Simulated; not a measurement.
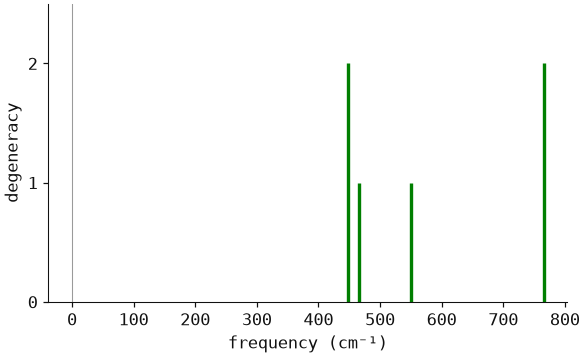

The picture above shows the zone-centre optical phonon frequencies (the three acoustic modes are left out).

Calculation: harmonic phonon frequencies at the zone centre with atoms at rest in the given cell, without the long-range term of polar modes, the three translations left out, imaginary frequencies are negative; plane waves with PAW datasets, Γ-centred k mesh. Level: PBE, no spin polarisation.

For which of these solids was it computed?
A. ZrB₂, P6/mmm (No. 191), 10.3 Å³/atom
B. P, Cmce (No. 64), 21.3 Å³/atom
C. SnSe₂, P-3m1 (No. 164), 30.3 Å³/atom
D. Bi, R-3m (No. 166), 36.9 Å³/atom

A, ZrB₂: modes from 448.2 to 765.5 cm⁻¹. The others give: SnSe₂, modes from 105.9 to 241.6 cm⁻¹; P, modes from 125.4 to 457.6 cm⁻¹; Bi, modes from 71.6 to 96.8 cm⁻¹.

For Bi, limits of the calculation: metal sensitive to the k mesh.

For P, limits of the calculation: a crossing between the sampled k points may be missed; weakly bound, no dispersion correction.

For SnSe₂, limits of the calculation: response not fully shown to be converged on the k mesh; weakly bound, no dispersion correction.

For ZrB₂, limits of the calculation: metal sensitive to the k mesh.

Run times: 4 timed runs behind this (PBE phonon) took 3.1 to 10 min of wall time each, on one thread of AMD EPYC (Zen 3) or Intel Xeon at 2.5 GHz (Skylake/Cascade Lake). Launch command: `dft run input.yaml --threads 1 --pin off --max-ram 3072MiB --backend cpu --events-out ev --progress --plain --runs-dir out`. The hosts were shared with other jobs. The program was a development build.
